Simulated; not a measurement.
System: a slab cut from Ti (slab content Ti₉), space group P6/mmm (No. 191).

The given structure:
```yaml
crystal:
  lattice:
    - [4.51530, 0.00000, 0.00000]
    - [-2.25760, 3.91040, 0.00000]
    - [0.00000, 0.00000, 2.79880]
  atoms:
    - { symbol: Ti, position: [0.00000, 0.00000, 0.00000] }
    - { symbol: Ti, position: [0.33333, 0.66667, 0.50000] }
    - { symbol: Ti, position: [0.66667, 0.33333, 0.50000] }
```

Input of one of the runs behind the figure:
```
crystal:
  lattice:
    - [2.7987936488, 0.0, 0.0]
    - [0.0, 4.5152900513, 0.0]
    - [0.0, 0.0, 25.4276157062]
  atoms:
    - { symbol: Ti, position: [0.5, 0.0, 0.294954906] }
    - { symbol: Ti, position: [0.0, 0.5, 0.3462161795] }
    - { symbol: Ti, position: [0.5, 0.0, 0.397477453] }
    - { symbol: Ti, position: [0.5, 0.5, 0.4487387265] }
    - { symbol: Ti, position: [0.0, 0.0, 0.5] }
    - { symbol: Ti, position: [0.5, 0.5, 0.5512612735] }
    - { symbol: Ti, position: [0.5, 0.0, 0.602522547] }
    - { symbol: Ti, position: [0.0, 0.5, 0.6537838205] }
    - { symbol: Ti, position: [0.5, 0.0, 0.705045094] }
basis:
  ecutwfc: 420
kpoints:
  mp_grid: { grid: [12, 8, 1] }
hamiltonian:
  xc: pbesol
scf:
  occupations: { method: gaussian, width: 0.1 }
output:
  forces: true
  eigenvalues: true
  write_density: true
  write_potential: true
  elf: true
  volumetric_format: npy
relax:
  adjacent_minimum: "off"
  f_tol: 0.02
  max_steps: 60
efield:
  axis: 3
  dipole_correction: true
  ramp_width: 0.04
```

Command:
```bash
dft run input.yaml --threads 1 --pin off --max-ram 2560MiB --backend cpu --events-out ev --progress --plain --runs-dir out
```

Method: spacing and rumpling of the atomic planes of a slab cut from the relaxed bulk cell along the Miller plane (conventional indices), bottom to top, after all atoms relax, plane waves with PAW datasets, Γ-centred k mesh. Level: PBEsol, no spin polarisation.

- space group in which the indices count: 191
- Miller index h: 1
- Miller index k: 0
- Miller index l: 0
- top plane: Ti
- bottom plane: Ti
- planes: 9
- surface cell: (1, 1)
- slab thickness as cut: 10.43 Å
- vacuum: 15 Å
- surface area: 12.64 Å²
- surface a: 2.799 Å
- surface b: 4.515 Å
- surface angle: 90 °
- slab atoms: 9
- wave cutoff: 420 eV
- k mesh: 12×8×1
- occupations: Gaussian
- smearing width: 0.1 eV
- boundary: dipole corrected

Describe the result: the spacing change of each pair of planes. The cases: 1–2; 2–3; 3–4; 4–5; 5–6; 6–7; 7–8; 8–9.

The least value, −0.043 Å, is that of 2–3 and 7–8, and the largest, 0.031 Å, that of 3–4 and 6–7.

| pair of planes | spacing change (Å) | spacing to next (Å) |
| --- | --- | --- |
| 1–2 | −0.041 | 1.262 |
| 2–3 | −0.043 | 1.260 |
| 3–4 | 0.031 | 1.334 |
| 4–5 | −0.016 | 1.287 |
| 5–6 | −0.016 | 1.287 |
| 6–7 | 0.031 | 1.334 |
| 7–8 | −0.043 | 1.260 |
| 8–9 | −0.041 | 1.262 |

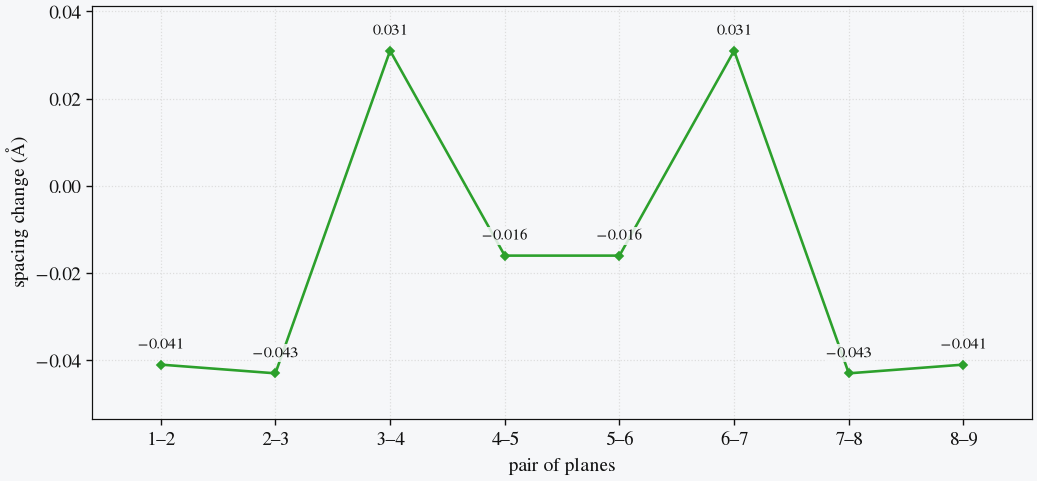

Limits of the calculation: k mesh lowers the symmetry; lies under the reference phase in this functional; xc potential rough in thin density.

Wall-clock times: PBEsol single point (2 runs, 3 to 9 atoms), 7.2 to 35 s each; PBEsol cell relaxation (3 atoms), 24 s; PBEsol relaxation (9 atoms), 5.3 min. They ran on one thread of Intel Xeon 6975P-C (Granite Rapids). This isn't a like-for-like benchmark. The hosts were shared, and the program was a development build.
